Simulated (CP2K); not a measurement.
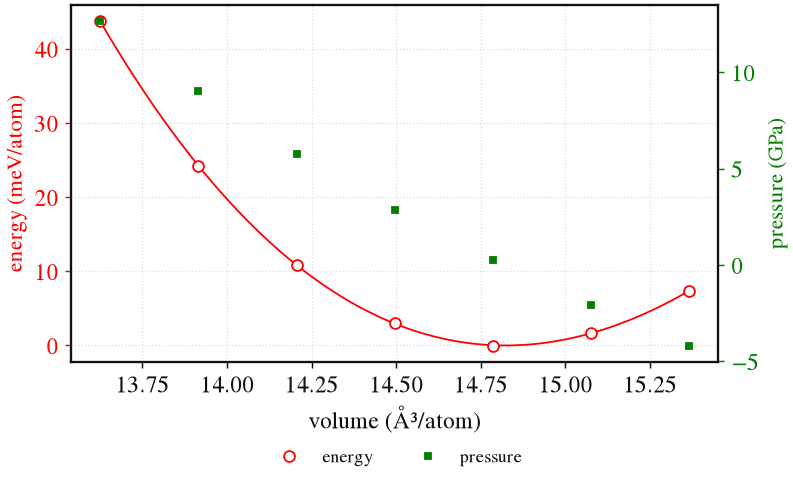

The figure shows the energy and pressure against volume for SnO₂, space group R-3m (No. 166).

Cell as given: a = 5.151 Å, b = 5.151 Å, c = 5.151 Å, α = 36.59°, β = 36.59°, γ = 36.59°; 3 atoms.

Computed with CP2K 2026.2: DFT in Gaussian orbitals with a plane-wave density, no spin polarisation; energies at scaled volumes of the given cell, shape and fractions fixed, counted from the fit's minimum, third-order Birch-Murnaghan fit. Level: PBE.

k mesh 10×10×10; occupations Fermi–Dirac; smearing width 0.05 eV; potentials GTH PBE with UZH TZVP basis; density cutoff 8163 eV; program settings ngrids 4, basis sets Sn TZVP-MOLOPT-PBE-GTH-q4, basis sets O TZVP-MOLOPT-PBE-GTH-q6, cutoff ry 600 Ry, rel cutoff ry 60 Ry.

Tabulate the plotted points.

```csv
volume (Å³/atom),energy (meV/atom),pressure (GPa)
13.63,43.69,12.64
13.92,24.15,9.02
14.21,10.83,5.77
14.50,3.08,2.85
14.79,-0.07,0.25
15.08,1.65,-2.10
15.37,7.38,-4.20
```

Note: the atomic fractions, and in a volume scan the shape, are frozen while scaling, which makes layered, chain and framework solids too stiff.

Timing: the PBE equation of state behind this (3 atoms in its input) took 9.1 min of wall time on one thread of Intel Xeon Platinum 8488C (Sapphire Rapids). The host was shared, so the time is rough.
